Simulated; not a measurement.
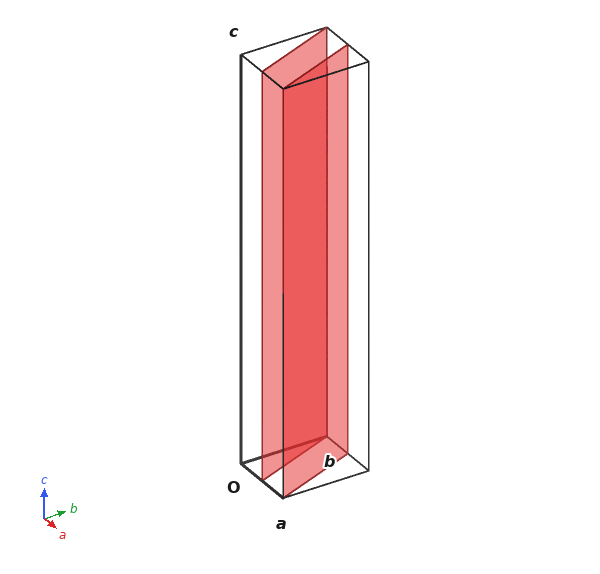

Crystal: SiC, coordinates from a relaxation with DFT PBE, scalar-relativistic, plane waves, PAW. Every member of one family of equally spaced planes, hx + ky + lz = a whole number, that cuts the unit cell is shaded (one member passes through the origin O, touching the cell only at an edge or corner). The drawing is computed from the coordinates (standard cell, symmetry found to 0.002 Å).

a = 3.094 Å, b = 3.094 Å, c = 10.129 Å, α = 90.00°, β = 90.00°, γ = 120.00°.

> Which (hkl) family is drawn?

(2 1 0), in four indices (2 1 −3 0); the opposite sign names the same planes. The member next to the origin meets the axes a at 1/2, b at 1, c never.

> What is the spacing?

d = 1.013 Å.

A run of the PBE cell relaxation behind this (8 atoms in its input) took 25 s (wall time) on 4 threads of Arm Neoverse V1, with a peak memory of 0.42 GiB. The host was shared, so the time is rough. The program was a development build.
